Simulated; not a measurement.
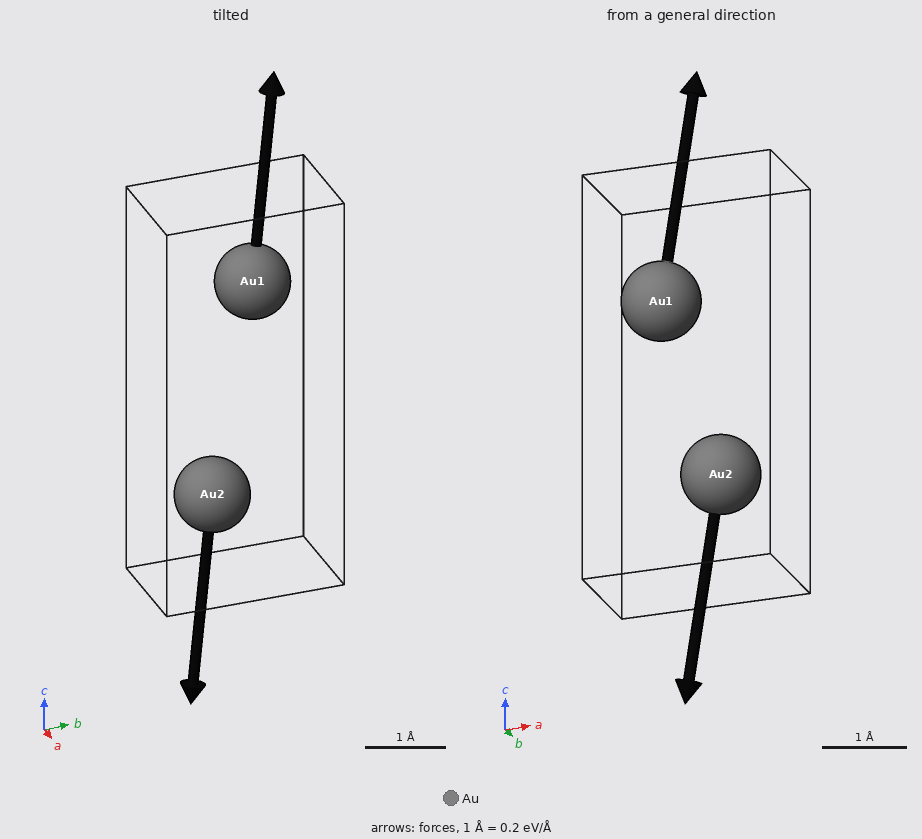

Crystal structure, spheres-only style, seen slightly off an axis and from a general direction. Atoms at the boundary of the simulation cell (the box) are drawn once for each face, edge or corner they touch. The arrows are the computed forces on the atoms.

System: Au. Level of theory and settings: unnamed code, DFT PBEsol, scalar-relativistic, plane waves, PAW, cutoff 420 eV, a 15×15×8 k-point mesh, Gaussian smearing of 0.1 eV, no spin polarisation.

### Has this structure been optimised to equilibrium?

No. The atoms still feel forces of up to about 0.47 eV/Å, far above a usual threshold of 0.01 to 0.03 eV/Å.

### On which atom is the force largest?

Au1 and Au2, about 0.47 eV/Å.

The structure was taken from a structure as deposited in the Crystallography Open Database. The cell was then strained or its atoms displaced on purpose. It was run through an electronic-structure code as a DFT input.

Run time: the PBEsol single point behind this (2 atoms in its input) took 34 s on one thread (processor not recorded). The program was a development build.
